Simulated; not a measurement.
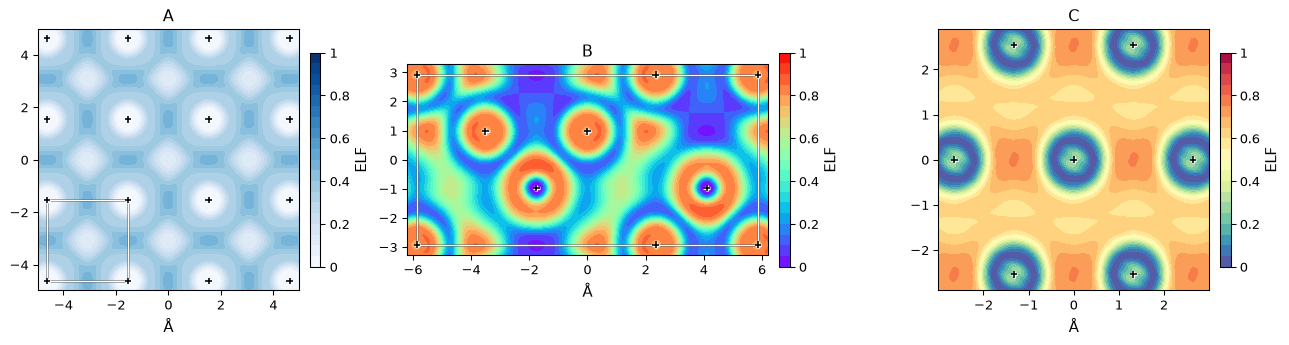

The ELF of 3 systems, each on a plane through atoms (crosses mark nuclei in the plane).

These are results of DFT PBEsol, scalar-relativistic, plane waves, PAW, not measurements.

System 1: Al, the (011̄) plane of the conventional cell. Space group Immm; changed on purpose from its base cell (strain -0.1500 x Voigt [0, 0, 0, 0, 1, 0], atoms carried along); computed without spin polarisation.

```cif
data_structure
_symmetry_space_group_name_H-M 'P 1'
_symmetry_Int_Tables_number 1
_cell_length_a 2.6477
_cell_length_b 3.0770
_cell_length_c 4.0480
_cell_angle_alpha 90.000
_cell_angle_beta 90.000
_cell_angle_gamma 90.000
_cell_volume 32.98
loop_
_atom_site_label
_atom_site_type_symbol
_atom_site_fract_x
_atom_site_fract_y
_atom_site_fract_z
_atom_site_occupancy
Al1 Al 0.00000 0.00000 0.00000 1
Al2 Al 0.50000 0.50000 0.50000 1
```

System 2: Sn, the (001) plane of the conventional cell. Space group I4/mmm; computed pressure about −3 GPa in this cell.

```cif
data_structure
_symmetry_space_group_name_H-M 'P 1'
_symmetry_Int_Tables_number 1
_cell_length_a 3.0820
_cell_length_b 3.0820
_cell_length_c 6.2138
_cell_angle_alpha 90.000
_cell_angle_beta 90.000
_cell_angle_gamma 90.000
_cell_volume 59.02
loop_
_atom_site_label
_atom_site_type_symbol
_atom_site_fract_x
_atom_site_fract_y
_atom_site_fract_z
_atom_site_occupancy
Sn1 Sn 0.00000 0.00000 0.00000 1
Sn2 Sn 0.50000 0.50000 0.50000 1
```

System 3: Hf₂S, the (110) plane of the conventional cell. Space group P6₃/mmc; a cell that goes back to a database of computed crystals (as listed there, or changed since), not necessarily the ambient phase; computed pressure about −3 GPa in this cell.

```xyz
6
Lattice="3.3743 0.0000 0.0000 -1.6871 2.9222 0.0000 0.0000 0.0000 11.7174" Properties=species:S:1:pos:R:3 pbc="T T T"
Hf    1.6872    0.9741   10.5434
Hf    0.0000    1.9481    4.6847
Hf    1.6872    0.9741    7.0327
Hf    0.0000    1.9481    1.1740
S     0.0000    0.0000    8.7881
S     0.0000    0.0000    2.9294
```

> Which map belongs to which system?

Panel A is system 2, Sn: the plane holds Sn. Sn–Sn (3.08 Å): the ELF is about 0.45 at the midpoint. Panel B is system 3, Hf₂S: the plane holds Hf and S. Hf–S (2.62 Å): the ELF peaks at about 0.85 in the valence shell of S, 0.8 Å from its nucleus, and is about 0.30 at the midpoint (no shared electron pair shows on this line). Panel C is system 1, Al: the plane holds Al. Al–Al (2.65 Å): the ELF peaks at about 0.75 between the atoms.

Time and hardware: 3 timed runs behind this (PBEsol single point) took 3.5 to 29 s of wall time each, on one thread of AMD EPYC 9R45 (Zen 5) or Arm Neoverse V1. Launch command: `dft run input.yaml --threads 1 --pin off --max-ram 2560MiB --backend cpu --events-out ev --progress --plain --runs-dir out`. The hosts were shared with other jobs. The program was a development build.
